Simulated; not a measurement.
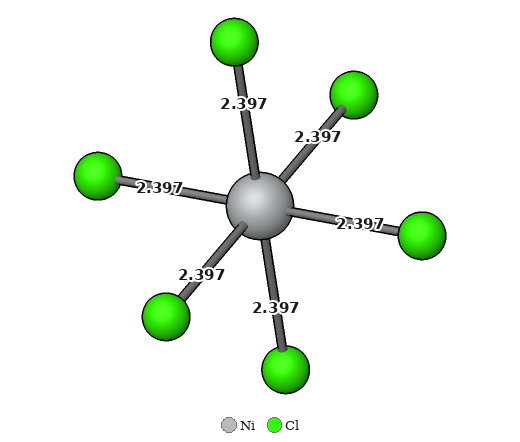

The surroundings of site Ni1 (at 0.000, 0.000, 0.000) in NiCl₂ (R-3m, No. 166), with bond lengths in Å.

The cell is taken from the end point of a relaxation at fixed volume with the program, DFT PBE+D3(BJ), scalar-relativistic, plane waves, PAW.

```
Ni Cl
1.0
     3.47833    0.00000    0.00000
    -1.73917    3.01232    0.00000
     0.00000    0.00000   18.62566
Ni Cl
3 6
Direct
  0.00000 0.00000 0.00000
  0.66667 0.33333 0.33333
  0.33333 0.66667 0.66667
  0.33333 0.66667 0.92972
  0.00000 0.00000 0.73694
  0.00000 0.00000 0.26306
  0.66667 0.33333 0.07028
  0.66667 0.33333 0.59639
  0.33333 0.66667 0.40361
```

Bond valence s = exp((R0 − d)/b), R0 fitted to published crystal structures with b = 0.37 Å; R0 in Å: Ni2+–Cl 1.994.

Q: Calculate the bond-valence sum of Ni1 from the bonds drawn.

A: 6 × 0.336 = 2.02 v.u., against a formal valence of 2: a close match.

Q: And over the whole structure?

A:
```tsv
site	x, y, z	formal valence	bond-valence sum	difference
Ni1	0.000, 0.000, 0.000	+2	2.03	0.03
Cl1	0.333, 0.667, 0.930	−1	1.02	0.02
```

These sums include all anions within 5 Å. The global instability index (root mean square of the differences over all atoms) is 0.02 v.u.: little strain. Cells relaxed with PBE tend to have slightly long bonds, which would lower such sums; a cell held at other lengths needn't follow.

Cost: the PBE+D3(BJ) fixed-volume relaxation behind this (3 atoms in its input) took 88 s of wall time on one thread of Arm Neoverse V1. Launch command: `dft run input.yaml --threads 1 --pin off --max-ram 2560MiB --backend cpu --events-out ev --progress --plain --runs-dir out`. The host was shared, so the time is rough. The program was a development build.
